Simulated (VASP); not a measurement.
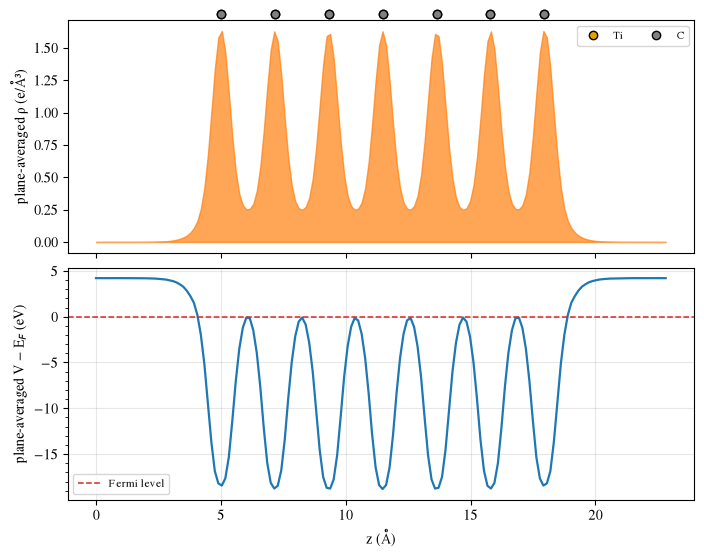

Figure 1: TiC (slab). Plane average of the electrostatic potential energy of an electron and of the valence pseudo-density across the slab. Circles mark the heights of the atoms.

Not relaxed (largest force 1.6 eV/Å).

The calculation used Kohn-Sham DFT of a periodic cell, PBEsol, VASP PAW PBE potentials, recommended (VASP).

Core electrons are frozen (PAW), and the valence fields are smoothed inside the atomic spheres.

```yaml
crystal:
  lattice:
    - [3.05371, 0.00000, 0.00000]
    - [0.00000, 3.05371, 0.00000]
    - [0.00000, 0.00000, 22.95580]
  atoms:
    - { symbol: Ti, position: [0.50000, 0.50000, 0.21781] }
    - { symbol: Ti, position: [0.00000, 0.00000, 0.31187] }
    - { symbol: Ti, position: [0.50000, 0.50000, 0.40594] }
    - { symbol: Ti, position: [0.00000, 0.00000, 0.50000] }
    - { symbol: Ti, position: [0.50000, 0.50000, 0.59406] }
    - { symbol: Ti, position: [0.00000, 0.00000, 0.68813] }
    - { symbol: Ti, position: [0.50000, 0.50000, 0.78219] }
    - { symbol: C, position: [0.00000, 0.00000, 0.21781] }
    - { symbol: C, position: [0.50000, 0.50000, 0.31187] }
    - { symbol: C, position: [0.00000, 0.00000, 0.40594] }
    - { symbol: C, position: [0.50000, 0.50000, 0.50000] }
    - { symbol: C, position: [0.00000, 0.00000, 0.59406] }
    - { symbol: C, position: [0.50000, 0.50000, 0.68813] }
    - { symbol: C, position: [0.00000, 0.00000, 0.78219] }
```

Question: How far above the Fermi level of the calculation is the vacuum level?

Answer: 4.2 eV.

Question: How thick is the slab, and how wide the vacuum?

Answer: The outermost nuclei are 13.0 Å apart, in 7 atomic planes; the rest of the cell's height, 10.0 Å, is vacuum.

Run time: the VASP run behind this took 6.4 min of wall time on 8 MPI ranks of Intel Xeon Platinum 8375C (Ice Lake). The command was `mpirun -np 8 vasp_std > vasp.out`. The host was shared, so the time is rough.
